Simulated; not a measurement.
# A series of single points on In₃GaN₄

System: In₃GaN₄ (P3m1, 8 atoms in the cell).
Method: DFT PBEsol, scalar-relativistic, plane waves, PAW, no spin polarisation.

The 7 runs differ only in the geometry, by a shift of atoms along one path in a fixed cell. The shift s is measured from run 4: N7 moves along the Cartesian direction (0.00, 0.00, 1.00), and In1, In2, In3, Ga4, N5, N6 and N8 with it in fixed proportion. The structure derives from a Materials Project entry.

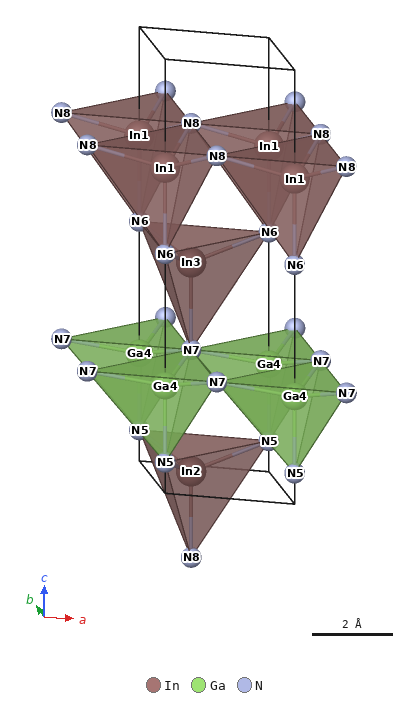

Figure 1. The structure of run 4 (polyhedral view of the cell of the calculation, seen slightly off an axis; polyhedra are completed across the faces of the cell; atoms are numbered from 1 in the order of the input). An atom can appear more than once, as a periodic image.

## Input of run 4
```yaml
crystal:
  lattice:
    - [3.4467482854, 0.0, 0.0]
    - [-1.7233741427, 2.9849715756, 0.0]
    - [0.0, 0.0, 11.234842773]
  atoms:
    - { symbol: In, position: [0.0, 0.0, 0.750088495] }
    - { symbol: In, position: [0.3333333333, 0.6666666667, 0.0091660517] }
    - { symbol: In, position: [0.3333333333, 0.6666666667, 0.4905591284] }
    - { symbol: Ga, position: [0.0, 0.0, 0.2481373559] }
    - { symbol: "N", position: [0.0, 0.0, 0.0713691055] }
    - { symbol: "N", position: [0.0, 0.0, 0.5518786863] }
    - { symbol: "N", position: [0.3333333333, 0.6666666667, 0.2894218388] }
    - { symbol: "N", position: [0.3333333333, 0.6666666667, 0.8108115718] }
basis:
  ecutwfc: 420
kpoints:
  mp_grid: { grid: [12, 12, 4] }
hamiltonian:
  xc: pbesol
scf:
  occupations: { method: gaussian, width: 0.15 }
output:
  forces: true
  stress: true
  eigenvalues: true
```

Command:
```bash
dft run input.yaml --threads 2 --pin off --max-ram 5120MiB --backend cpu --events-out ev --progress --plain --runs-dir out
```

Run 3 differs from it as follows:
```diff
-    - { symbol: In, position: [0.0, 0.0, 0.750088495] }
-    - { symbol: In, position: [0.3333333333, 0.6666666667, 0.0091660517] }
-    - { symbol: In, position: [0.3333333333, 0.6666666667, 0.4905591284] }
-    - { symbol: Ga, position: [0.0, 0.0, 0.2481373559] }
-    - { symbol: "N", position: [0.0, 0.0, 0.0713691055] }
-    - { symbol: "N", position: [0.0, 0.0, 0.5518786863] }
-    - { symbol: "N", position: [0.3333333333, 0.6666666667, 0.2894218388] }
-    - { symbol: "N", position: [0.3333333333, 0.6666666667, 0.8108115718] }
+    - { symbol: In, position: [0.0, 0.0, 0.7508367234] }
+    - { symbol: In, position: [0.3333333333, 0.6666666667, 0.0096786349] }
+    - { symbol: In, position: [0.3333333333, 0.6666666667, 0.491291401] }
+    - { symbol: Ga, position: [0.0, 0.0, 0.2493996772] }
+    - { symbol: "N", position: [0.0, 0.0, 0.0676420305] }
+    - { symbol: "N", position: [0.0, 0.0, 0.5459435978] }
+    - { symbol: "N", position: [0.3333333333, 0.6666666667, 0.2827461779] }
+    - { symbol: "N", position: [0.3333333333, 0.6666666667, 0.8045282239] }
```

## Results, with one run withheld

```tsv
run	shift s of N7 (Å)	free energy per atom, from the lowest run given (meV)	pressure (GPa)	force along the path (eV/Å)
1	−0.2250	122.00	3.80	5.302
2	−0.1500	73.59	2.43	4.945
3	−0.0750	?	?	?
4	0.0000	0.00	0.34	2.448
5	0.1500	3.32	0.43	−3.521
6	0.2250	58.08	1.95	−8.420
7	0.3000	166.74	4.92	−15.100
```

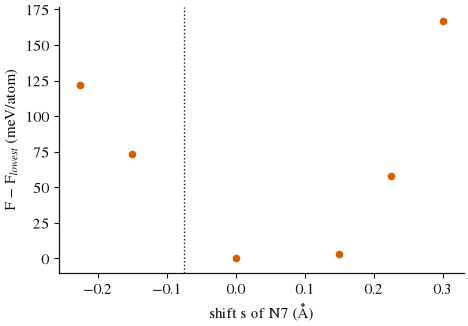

Figure 2. Free energy per atom of the runs given; the dotted line marks run 3.

What should run 3 give?

A cubic polynomial in the coordinate, fitted to the 6 runs given, misses them by at most 2.05 meV per atom. With x = s − 0.0500, it reads F = −12.953 − 117.15 x + 2385 x² + 3780 x³ (meV per atom). At run 3 it gives 31.57 meV per atom, and the run itself gives 31.00. The slope of the fit gives a force −dF/ds of 4.290 eV/Å along the path (summed over the atoms that move), and the printed forces give 4.039 eV/Å. The fit has its minimum at s = 0.0733 Å. The fit misses that run by 0.57 meV per atom.

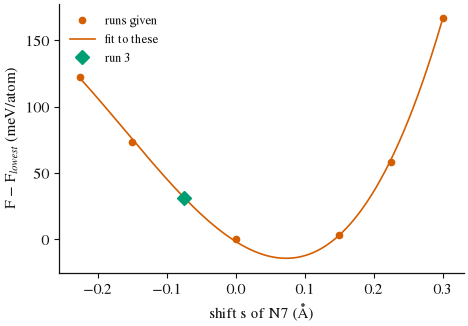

Figure 3. The fit and the withheld run.

## Output, shortened to warnings, some set-up lines, iterations and results (run 3)
```
Basis set: ecut = 420 eV, 2233 PW (Γ), exchange–correlation on 48×48×160 points (8 copies of the dense FFT grid, shifted against one another)
Symmetry: 6 space group operations
k-points: 69 of 576 (time reversal used)
Initial density: superposition of atomic densities (neutral atoms: chi_scale 0, normalization atom), corrected by the library's trained network
[...]
SCF iter   1: F=—  HF=-21833.753467 eV  |F-HF|=—  |Δ(HF+E_count)|=         —  Δρ=1.35e-2  dr2=2.31e-1  ethr=1.77e-3  ⟨swp⟩=6.5  Hψ=11461  notcnv=0
SCF iter   2: F=—  HF=-21833.693842 eV  |F-HF|=—  |Δ(HF+E_count)|=   5.96e-2  Δρ=2.50e-3  dr2=5.39e-3  ethr=3.21e-4  ⟨swp⟩=2.0  Hψ=4452  notcnv=0  defer=192
SCF iter   3: F=—  HF=-21833.692775 eV  |F-HF|=—  |Δ(HF+E_count)|=   1.07e-3  Δρ=1.11e-3  dr2=1.40e-3  ethr=7.49e-6  ⟨swp⟩=2.4  Hψ=5077  notcnv=0  defer=144
SCF iter   4: F=—  HF=-21833.692660 eV  |F-HF|=—  |Δ(HF+E_count)|=   1.15e-4  Δρ=4.12e-4  dr2=2.31e-4  ethr=1.94e-6  ⟨swp⟩=3.0  Hψ=5401  notcnv=0  defer=144
SCF iter   5: F=—  HF=-21833.692662 eV  |F-HF|=—  |Δ(HF+E_count)|=   1.68e-6  Δρ=2.03e-4  dr2=5.41e-5  ethr=3.21e-7  ⟨swp⟩=2.0  Hψ=5079  notcnv=0  defer=144
SCF iter   6: F=—  HF=-21833.692608 eV  |F-HF|=—  |Δ(HF+E_count)|=   5.43e-5  Δρ=5.93e-5  dr2=3.81e-6  ethr=7.51e-8  ⟨swp⟩=2.0  Hψ=5057  notcnv=0  defer=144
SCF iter   7: F=—  HF=-21833.692610 eV  |F-HF|=—  |Δ(HF+E_count)|=   2.73e-6  Δρ=3.76e-5  dr2=2.21e-6  ethr=5.29e-9  ⟨swp⟩=2.0  Hψ=5216  notcnv=0  defer=144
SCF iter   8: F=-21833.692610 eV  HF=-21833.692610 eV  |F-HF|=4.00e-8  |Δ(HF+E_count)|=   3.16e-7  Δρ=6.49e-6  dr2=4.69e-8  ethr=1.39e-10  ⟨swp⟩=8.4  Hψ=15007  notcnv=0
SCF 1 converged in 8 iterations: F = -21833.692610 eV  dr2 = 4.69e-8
SCF converged after 8 iterations
Free energy (F): -21833.692610 eV
Harris-Foulkes:  -21833.692610 eV  (|F-HF|=4.00e-8)
Internal energy: -21833.691791 eV  (E = F + TS)
E sigma→0 (E₀):  -21833.692201 eV
Entropy (-TS):   -0.000819 eV (-0.102 meV/atom)
Fermi energy:    9.635678 eV
--- Per-component energies (eV) ---
  E_band       = -20.511223
  E_kinetic    = 1366.644343
  E_local      = -5856.110098  (includes V_loc(G=0)·N_el)
  E_nonlocal   = 1724.906014
  E_hartree    = 2409.335248
  E_xc         = -943.029027
  E_vxc        = -657.353867  (∫ρ·V_xc dr)
  E_paw        = -14704.663674  (= ΣΔE_a)
  E_vpaw       = -1417.268915  (= ΣTr[D̂ρ^β])
  E_aug_tail   = 0.000341  (compensation charges beyond the density's cutoff)
  E_ewald      = -5832.458018
  E_core_change = 1.683081  (= ΣΔE_core)
  E_smearing   = -0.000819  (= −TS)
  E_closure    = -0.000000  (closes the sum)
  Σ components = -21833.692610   (vs F -21833.692610, Δ=0.00e0)
--- Forces (eV/Å), atoms counted from 1 ---
  atom   1  In    -0.00000000     0.00000000    -1.08594073
  atom   2  In     0.00000000    -0.00000000    -0.64283365
  atom   3  In     0.00000000    -0.00000000    -1.04518681
  atom   4  Ga    -0.00000000     0.00000000    -1.20611275
  atom   5  N      0.00000000     0.00000000     0.61951229
  atom   6  N      0.00000000     0.00000000     1.05094584
  atom   7  N      0.00000000    -0.00000000     1.20368049
  atom   8  N      0.00000000    -0.00000000     1.10601335
  max |Σ_I F_I| component: 7.80e-5 eV/Å
--- Stress (GPa, compression-positive) ---
        4.647737      -0.000000       0.000000
       -0.000000       4.647737      -0.000000
        0.000000      -0.000000      -5.625676
  P = ⅓ Tr σ = 1.2233 GPa (12.233 kbar)
```

Run times: 7 timed runs behind this (PBEsol single point; inputs of 8 atoms) took 17 to 18 s of wall time each (median 18 s), on 2 threads of Arm Neoverse V1. The hosts were shared, and the program was a development build.
